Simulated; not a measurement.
## InSe: one change and its effect

System: InSe (R3m, 4 atoms in the cell).
Method of the first run: Kohn-Sham DFT of a periodic cell, PBEsol, built-in PAW, no spin polarisation.

The structure derives from an entry of the Crystallography Open Database. Text and figures count atoms from 1; the logs count them from 0 in places.

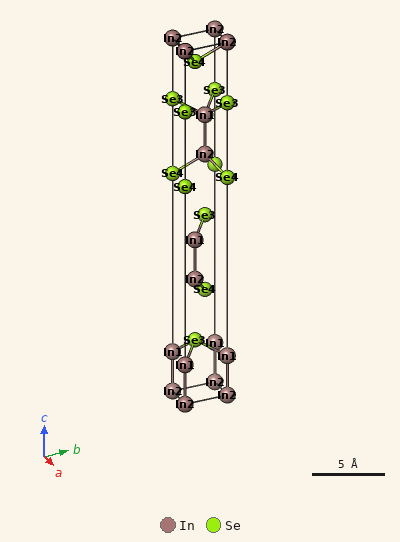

The starting structure (ball-and-stick view of the cell 3 times as large as that of the calculation, set on its symmetry axes, seen slightly off an axis; atoms are numbered from 1 in the order of the input). An atom can appear more than once, as a periodic image. Near neighbours in the periodic cell (some may lie outside the picture): In has 1 In at 2.82 Å and 3 Se at 2.63 to 2.64 Å; Se has 3 In at 2.63 to 2.64 Å.

**Input file, the first run**
```yaml
crystal:
  lattice:
    - [2.0, 1.1547005384, 8.44]
    - [-2.0, 1.1547005384, 8.44]
    - [0.0, -2.3094010768, 8.44]
  atoms:
    - { symbol: In, position: [0.8886, 0.8886, 0.8886] }
    - { symbol: In, position: [0.0, 0.0, 0.0] }
    - { symbol: Se, position: [0.1719, 0.1719, 0.1719] }
    - { symbol: Se, position: [0.3835, 0.3835, 0.3835] }
hamiltonian:
  xc: pbesol
  pseudopotentials: { kind: paw }
kpoints:
  mp_grid: { grid: [8, 8, 8] }
scf:
  occupations: { method: fermi_dirac, width: 0.05 }
output:
  forces: true
  stress: true
  eigenvalues: true
relax:
  f_tol: 0.01
  max_steps: 40
  cell: { stress_tol: 0.05 }
```

Launched with:
```bash
dft run input.yaml --threads 2 --pin off --max-ram 5632MiB --backend cpu --events-out ev --progress --plain --runs-dir out
```

Hardware: 2 threads of Arm Neoverse V1, 24 GiB of memory available, shared host.

**Output, shortened to warnings, some set-up lines, iterations and results (the first run)**
```
Basis set: ecut = 420 eV, 2309 PW (Γ), FFT grids on a1−a3, a2−a3, a3, exchange–correlation on 54×54×120 points (8 copies of the dense FFT grid, shifted against one another)
Symmetry: 6 space group operations
k-points: 65 of 512 (time reversal used)
Initial density: superposition of atomic densities (neutral atoms: chi_scale 0, normalization atom), corrected by the library's trained network
[...]
SCF iter   1: F=—  HF=-21901.165692 eV  |F-HF|=—  |Δ(HF+E_count)|=         —  Δρ=4.23e-3  dr2=4.74e-2  ethr=1.77e-3  ⟨swp⟩=6.6  Hψ=9587  notcnv=0
SCF iter   2: F=—  HF=-21901.153917 eV  |F-HF|=—  |Δ(HF+E_count)|=   1.18e-2  Δρ=1.53e-3  dr2=2.87e-3  ethr=8.17e-5  ⟨swp⟩=2.1  Hψ=3188  notcnv=0  defer=70
SCF iter   3: F=—  HF=-21901.153527 eV  |F-HF|=—  |Δ(HF+E_count)|=   3.89e-4  Δρ=6.54e-4  dr2=6.10e-4  ethr=4.95e-6  ⟨swp⟩=2.0  Hψ=3233  notcnv=0  defer=70
SCF iter   4: F=—  HF=-21901.153598 eV  |F-HF|=—  |Δ(HF+E_count)|=   7.11e-5  Δρ=1.93e-4  dr2=5.52e-5  ethr=1.05e-6  ⟨swp⟩=2.0  Hψ=2651  notcnv=0  defer=70
SCF iter   5: F=—  HF=-21901.153631 eV  |F-HF|=—  |Δ(HF+E_count)|=   3.22e-5  Δρ=4.10e-5  dr2=2.27e-6  ethr=9.52e-8  ⟨swp⟩=2.0  Hψ=2787  notcnv=0  defer=70
[... 43 lines ...]
SCF iter   3: F=—  HF=-21901.159872 eV  |F-HF|=—  |Δ(HF+E_count)|=   4.01e-5  Δρ=1.46e-6  dr2=5.07e-10  ethr=1.15e-10  ⟨swp⟩=2.0  Hψ=2827  notcnv=0
SCF iter   4: F=—  HF=-21901.159872 eV  |F-HF|=—  |Δ(HF+E_count)|=   2.59e-8  Δρ=2.03e-7  dr2=5.98e-11  ethr=1.00e-12  ⟨swp⟩=6.4  Hψ=10611  notcnv=0
SCF iter   5: F=-21901.159872 eV  HF=-21901.159872 eV  |F-HF|=4.00e-11  |Δ(HF+E_count)|=  5.46e-11  Δρ=9.33e-8  dr2=1.87e-11  ethr=1.00e-12  ⟨swp⟩=4.0  Hψ=7908  notcnv=0
SCF 6 converged in 5 iterations: F = -21901.159872 eV  dr2 = 1.87e-11
relax step   6: F+E_penalty+E_count = -21901.15987215 eV  Δ(F+E_penalty+E_count) = -6.278e-5 eV  max|allowed force component| = 9.211e-4 eV/Å  Δτ_max = 0.0000 Å  P = -0.005 …
basis re-selected at this cell: Δ(F+E_penalty+E_count) = -6.278e-5 eV, ΔP = -0.000 GPa vs the last step (what re-selecting the basis moved, of the pressure what is left beyond the Pulay correction that the steps carried, after the strain that the cell walked since its last selection, with what the …
SCF converged after 5 iterations
Free energy (F): -21901.159872 eV
Harris-Foulkes:  -21901.159872 eV  (|F-HF|=4.00e-11)
Internal energy: -21901.159808 eV  (E = F + TS)
E sigma→0 (E₀):  -21901.159840 eV
Entropy (-TS):   -0.000064 eV (-0.016 meV/atom)
Fermi energy:    7.280203 eV
--- Per-component energies (eV) ---
  E_band       = -923.296309
  E_kinetic    = 723.096500
  E_local      = -7926.115913  (includes V_loc(G=0)·N_el)
  E_nonlocal   = -448.441463
  E_hartree    = 3646.836343
  E_xc         = -632.898456
  E_vxc        = -394.992091  (∫ρ·V_xc dr)
  E_paw        = -11904.096410  (= ΣΔE_a)
  E_vpaw       = -170.514845  (= ΣTr[D̂ρ^β])
  E_aug_tail   = -0.001159  (compensation charges beyond the density's cutoff)
  E_ewald      = -5362.027956
  E_core_change = 2.488706  (= ΣΔE_core)
  E_smearing   = -0.000064  (= −TS)
  E_closure    = 0.000000  (closes the sum)
  Σ components = -21901.159872   (vs F -21901.159872, Δ=0.00e0)
--- Forces (eV/Å), atoms counted from 1 ---
  atom   1  In    -0.00000000    -0.00000000    -0.00092097
  atom   2  In     0.00000000    -0.00000000     0.00066918
  atom   3  Se     0.00000000     0.00000000     0.00087163
  atom   4  Se     0.00000000     0.00000000    -0.00061921
  max |Σ_I F_I| component: 6.24e-7 eV/Å
--- Stress (GPa, compression-positive) ---
       -0.005353      -0.000000       0.000000
       -0.000000      -0.005353      -0.000000
        0.000000      -0.000000      -0.004430
  P = ⅓ Tr σ = -0.0050 GPa (-0.050 kbar)
--- Relaxed structure (5 steps of the walk, 4 accepted, 1 SCFs on fresh bases) ---
  F+E_penalty+E_count = -21901.15987215 eV   max|allowed force component| = 9.211e-4 eV/Å   (the final SCF, on the basis selected at the relaxed cell)
  cell:  # Å, volume = 117.3301 Å³
    - [2.004690707401107, 1.1574087195599714, 8.427987705140204]
    - [-2.004690707401107, 1.1574087195599714, 8.427987705140204]
    - [2.5081744484122884e-35, -2.314817439119941, 8.427987705140204]
  atoms:
[...]
```

The second run used a changed input.

**The two runs side by side**

| quantity | the first run | the second run |
| --- | --- | --- |
| outcome | converged | converged |
| free energy per atom (eV) | −5475.2900 | −5475.5898 |
| gap on the mesh (eV) | 0.37 | 0.34 |
| pressure (GPa) | −0.01 | 0.00 |
| volume per atom (Å³) | 29.33 | 27.38 |
| largest force (eV/Å) | 0.001 | 0.001 |
| SCF iterations | 41 | 59 |
| irreducible k-points | 65 | 65 |
| wall time (shared host) | 88 s | 2 min |

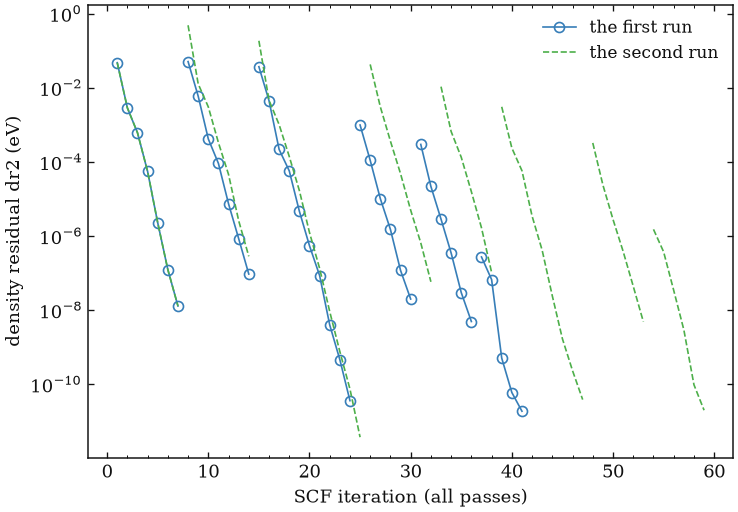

Convergence of the two runs: density residual dr2 against the SCF iteration. A break in a curve parts two SCF passes. The first run takes 41 iterations in all, and the second run takes 59.

What was changed in the input?

The change (lines with − go, lines with + come):
```diff
+  dispersion: d3bj
```

The total energies belong to different models, so their difference says nothing on which is more stable or more accurate. The volume per atom goes from 29.33 to 27.38 Å³. The SCF takes 59 iterations over all geometry steps against 41.

**Output, shortened to warnings, some set-up lines, iterations and results (the second run)**
```
Basis set: ecut = 420 eV, 2309 PW (Γ), FFT grids on a1−a3, a2−a3, a3, exchange–correlation on 54×54×120 points (8 copies of the dense FFT grid, shifted against one another)
Symmetry: 6 space group operations
k-points: 65 of 512 (time reversal used)
Initial density: superposition of atomic densities (neutral atoms: chi_scale 0, normalization atom), corrected by the library's trained network
[...]
SCF iter   1: F=—  HF=-21902.322462 eV  |F-HF|=—  |Δ(HF+E_count)|=         —  Δρ=4.23e-3  dr2=4.74e-2  ethr=1.77e-3  ⟨swp⟩=6.6  Hψ=9587  notcnv=0
SCF iter   2: F=—  HF=-21902.310687 eV  |F-HF|=—  |Δ(HF+E_count)|=   1.18e-2  Δρ=1.53e-3  dr2=2.87e-3  ethr=8.17e-5  ⟨swp⟩=2.1  Hψ=3188  notcnv=0  defer=70
SCF iter   3: F=—  HF=-21902.310297 eV  |F-HF|=—  |Δ(HF+E_count)|=   3.89e-4  Δρ=6.54e-4  dr2=6.10e-4  ethr=4.95e-6  ⟨swp⟩=2.0  Hψ=3233  notcnv=0  defer=70
SCF iter   4: F=—  HF=-21902.310369 eV  |F-HF|=—  |Δ(HF+E_count)|=   7.11e-5  Δρ=1.93e-4  dr2=5.52e-5  ethr=1.05e-6  ⟨swp⟩=2.0  Hψ=2651  notcnv=0  defer=70
SCF iter   5: F=—  HF=-21902.310401 eV  |F-HF|=—  |Δ(HF+E_count)|=   3.22e-5  Δρ=4.10e-5  dr2=2.27e-6  ethr=9.52e-8  ⟨swp⟩=2.0  Hψ=2787  notcnv=0  defer=70
[... 65 lines ...]
SCF iter   4: F=—  HF=-21902.359142 eV  |F-HF|=—  |Δ(HF+E_count)|=   1.55e-8  Δρ=1.05e-6  dr2=2.94e-9  ethr=5.86e-11  ⟨swp⟩=2.0  Hψ=4160  notcnv=0
SCF iter   5: F=—  HF=-21902.359142 eV  |F-HF|=—  |Δ(HF+E_count)|=   1.06e-9  Δρ=3.53e-7  dr2=9.68e-11  ethr=5.06e-12  ⟨swp⟩=2.0  Hψ=4160  notcnv=0
SCF iter   6: F=-21902.359142 eV  HF=-21902.359142 eV  |F-HF|=2.91e-11  |Δ(HF+E_count)|=  9.09e-11  Δρ=1.20e-7  dr2=1.99e-11  ethr=1.00e-12  ⟨swp⟩=4.1  Hψ=8242  notcnv=0
SCF 8 converged in 6 iterations: F = -21902.359142 eV  dr2 = 1.99e-11
relax step   8: F+E_penalty+E_count = -21902.35914202 eV  Δ(F+E_penalty+E_count) = +1.302e-3 eV  max|allowed force component| = 6.180e-4 eV/Å  Δτ_max = 0.0000 Å  P = -0.001 …
basis re-selected at this cell: Δ(F+E_penalty+E_count) = +1.302e-3 eV, ΔP = -0.003 GPa vs the last step (what re-selecting the basis moved, of the pressure what is left beyond the Pulay correction that the steps carried, after the strain that the cell walked since its last selection, with what the …
SCF converged after 6 iterations
Free energy (F): -21902.359142 eV
Harris-Foulkes:  -21902.359142 eV  (|F-HF|=2.91e-11)
Internal energy: -21902.359055 eV  (E = F + TS)
E sigma→0 (E₀):  -21902.359099 eV
Entropy (-TS):   -0.000087 eV (-0.022 meV/atom)
Fermi energy:    8.270145 eV
--- Per-component energies (eV) ---
  E_band       = -875.113172
  E_kinetic    = 724.929813
  E_local      = -7655.719854  (includes V_loc(G=0)·N_el)
  E_nonlocal   = -448.474847
  E_hartree    = 3535.410622
  E_xc         = -633.950883
  E_vxc        = -396.393905  (∫ρ·V_xc dr)
  E_paw        = -11903.964309  (= ΣΔE_a)
  E_vpaw       = -170.274646  (= ΣTr[D̂ρ^β])
  E_aug_tail   = -0.001148  (compensation charges beyond the density's cutoff)
  E_ewald      = -5521.839453
  E_disp       = -1.237702  (pairwise vdW)
  E_core_change = 2.488706  (= ΣΔE_core)
  E_smearing   = -0.000087  (= −TS)
  E_closure    = -0.000000  (closes the sum)
  Σ components = -21902.359142   (vs F -21902.359142, Δ=0.00e0)
--- Forces (eV/Å), atoms counted from 1 ---
  atom   1  In    -0.00000000    -0.00000000     0.00061798
  atom   2  In     0.00000000    -0.00000000    -0.00052656
  atom   3  Se     0.00000000     0.00000000     0.00033826
  atom   4  Se     0.00000000     0.00000000    -0.00042992
  max |Σ_I F_I| component: 2.37e-7 eV/Å
--- Stress (GPa, compression-positive) ---
        0.000325       0.000000       0.000000
        0.000000       0.000325      -0.000000
        0.000000      -0.000000      -0.004158
  P = ⅓ Tr σ = -0.0012 GPa (-0.012 kbar)
--- Relaxed structure (7 steps of the walk, 5 accepted, 1 SCFs on fresh bases) ---
  F+E_penalty+E_count = -21902.35914202 eV   max|allowed force component| = 6.180e-4 eV/Å   (the final SCF, on the basis selected at the relaxed cell)
  cell:  # Å, volume = 109.5354 Å³
    - [1.980605120121342, 1.1435028992604088, 8.060613080996788]
    - [-1.980605120121342, 1.1435028992604088, 8.060613080996788]
    - [-5.895960954144089e-34, -2.287005798520816, 8.060613080996788]
  atoms:
[...]
```
